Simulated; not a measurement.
System: Ge.

The calculation's input:

```
crystal:
  lattice:
    - [0.0, 2.88574, 5.115665]
    - [2.630497, 0.0, 5.115665]
    - [2.630497, 2.88574, 0.0]
  atoms:
    - { symbol: Ge, position: [0.72649, 0.27351, 0.72649] }
    - { symbol: Ge, position: [0.27351, 0.72649, 0.27351] }
    - { symbol: Ge, position: [0.218133, 0.218133, 0.781867] }
    - { symbol: Ge, position: [0.781867, 0.781867, 0.218133] }
hamiltonian:
  xc: pbesol
  pseudopotentials: { kind: paw }
kpoints:
  mp_grid: { grid: [5, 5, 5] }
  band_path:
    path:
      - [[0.0, 0.0, 0.0], [0.5, 0.0, 0.5], [0.5, 0.1083705569, 0.6083705569], [0.0286819066, 0.5, 0.5286819066], [0.0, 0.5, 0.5], [0.0, 0.0, 0.0], [0.5, 0.5, 0.0], [0.9713180934, 0.5, 0.4713180934], [0.9098640972, 0.4098640972, 0.5], [0.5, 0.1083705569, 0.6083705569]]
      - [[0.5, 0.8916294431, 0.3916294431], [0.5, 0.5, 0.0]]
      - [[0.0, 0.5, 0.5], [0.0901359028, 0.5901359028, 0.5]]
      - [[0.9098640972, 0.4098640972, 0.5], [0.5, 0.0, 0.5]]
      - [[0.5, 0.5, 0.5], [0.0, 0.0, 0.0]]
    npoints: 14
scf:
  occupations: { method: fermi_dirac, width: 0.05 }
  n_extra_bands: 10
output:
  forces: true
  stress: true
  eigenvalues: true
  fatbands: false
  write_density: true
  write_potential: true
  elf: true
  volumetric_format: npy
```

Launched as:

```sh
dft run input.yaml --threads 2 --pin off --max-ram 5632MiB --backend cpu --events-out ev --progress --plain --runs-dir out
```

Below, planes, directions and counts refer to the conventional cell (a = 5.26 Å, b = 5.77 Å, c = 10.23 Å, α = 90.00°, β = 90.00°, γ = 90.00°).

Space group Fmmm; a cell that goes back to a database of computed crystals (as listed there, or changed since), not necessarily the ambient phase; computed pressure about −4 GPa in this cell.

The calculation used Kohn-Sham DFT of a periodic cell, PBEsol, built-in PAW.

Q: What will maps of the valence pseudo-density and electron localisation function show?

A: Ge–Ge (2.61 Å): the density is about 0.37 e/Å³ at the midpoint; the ELF peaks at about 0.70 between the atoms.
Ge–Ge (2.73 Å): ρ is about 0.32 e/Å³ halfway; the ELF reaches about 0.60 near the midpoint.

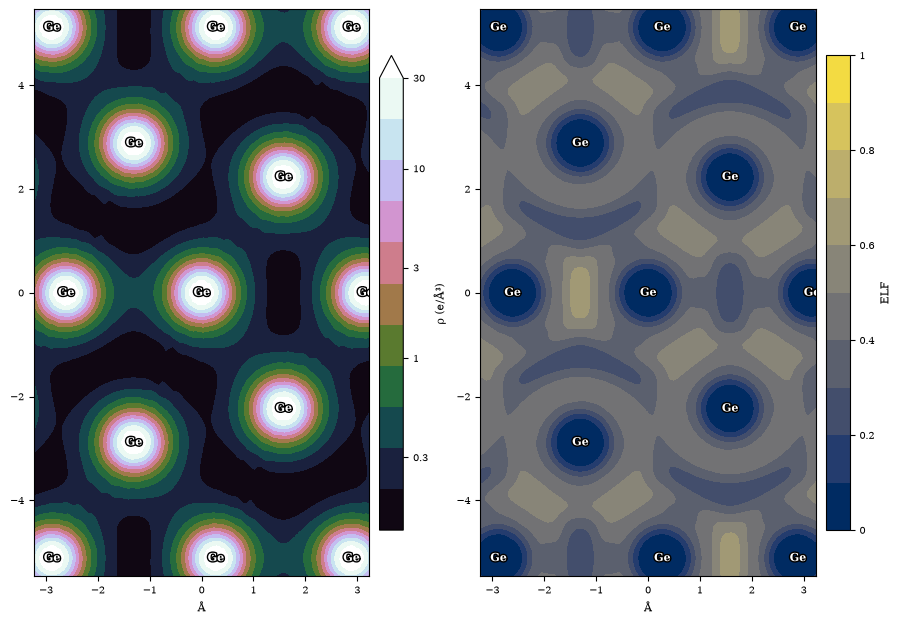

Computed valence pseudo-density and electron localisation function on the (100) plane of the conventional cell, in this order. 

Cost: the PBEsol band structure behind this (4 atoms in its input) took 9.5 s (wall time) on 2 threads of Arm Neoverse V1, with a peak memory of 0.5 GiB. The host was shared, and the program was a development build.
